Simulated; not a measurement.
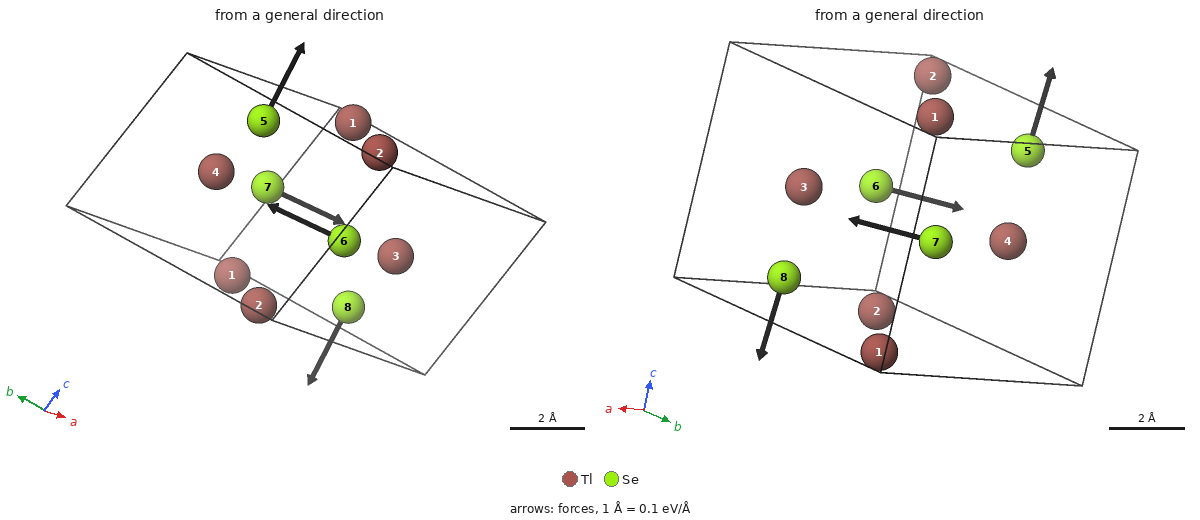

The crystal in a spheres-only representation, seen from two general directions. Lines trace the edges of the simulation cell. The arrows are the computed forces on the atoms.

System: TlSe. Calculation details: DFT, PBE, plane waves, PAW; a plane-wave cutoff of 420 eV, k-points on a 6×6×6 grid, Fermi-Dirac smearing of 0.02 eV, no spin polarisation.

Question: Is this an equilibrium geometry?

Answer: No. The atoms still feel forces of up to about 0.2 eV/Å, far above a usual threshold of 0.01 to 0.03 eV/Å.

Question: Name the atom under the greatest force.

Answer: All Se atoms, about 0.2 eV/Å.

The structure was taken from a structure listed in the Materials Project. Earlier steps of the study may have refined or changed the cell and positions. A calculation with the program used it as input.

Timing: the PBE band structure behind this (8 atoms in its input) needed 20 s of wall time on 2 threads of AMD EPYC 7R13 (Zen 3), with a peak memory of 1.1 GiB. The host was shared, so the time is rough. The program was a development build.
